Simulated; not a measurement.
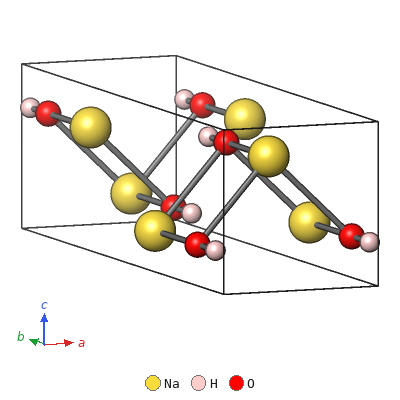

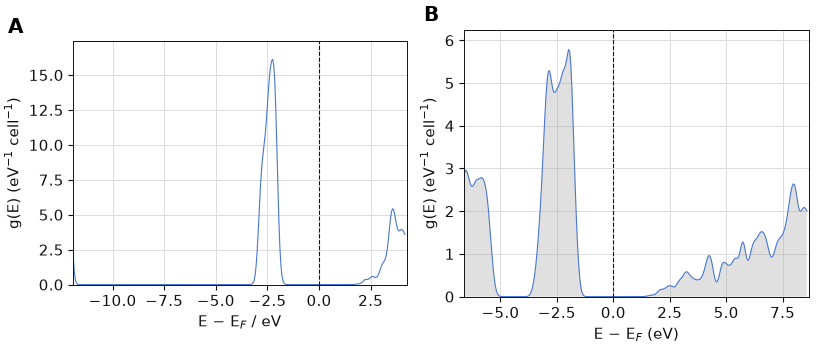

The first picture shows a structure, the second two computed total densities of states of different materials (energies from the Fermi level, put mid-gap where there is a gap; curves built from the levels of the k mesh are broadened by Gaussians of 0.3 to 0.4 eV). The structure was calculated with DFT, PBE, plane waves, PAW, no spin polarisation.

Question: Which plot belongs to the structure shown?

Answer: B. The structure is NaHO, space group Cmcm, 6 atoms in the cell, and the calculation gives a gap of 3.2 eV. The other plot: A is KI, space group P6_3/mmc, 4 atoms in the cell, h-MgO (five-fold) type (PBE, gap 3.8 eV).

Time and hardware: of two timed runs behind this (PBE band structure), the shorter took 3.1 s of wall time and the longer 16 s, on 2 to 4 threads of AMD EPYC 7R43 (Zen 3) or Intel Xeon at 2.7 GHz. Shared hosts; development build.
